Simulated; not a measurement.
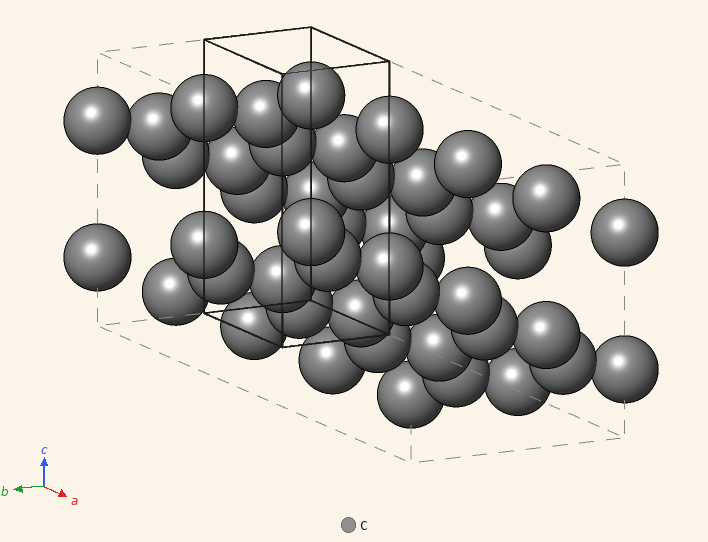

Structure drawing (space-filling), viewed from a general direction. The unit cell (solid box) is repeated to 4×2×1 cells.

What can be read from this drawing?

The element is carbon. Strictly the space group is P6_3mc (No. 186, within 0.01 Å). It is a distorted form of a primitive hexagonal structure, space group P6_3/mmc (No. 194) within 0.25 Å: graphite type. The cell holds four atoms. The neighbours of C are three C in a trigonal planar arrangement.

It derives from a structure as deposited in the Crystallography Open Database. Earlier steps of the study, as a rule a relaxation of our own, may have changed the cell and positions, so they can lie some per cent off the listed ones. It went into a calculation with the program.

Cost: a run of the PBE+D3(BJ) single point behind this (4 atoms in its input) took 3.2 s on one thread of AMD EPYC 9R45 (Zen 5), with a peak memory of 0.38 GiB. The host was shared, and the program was a development build.
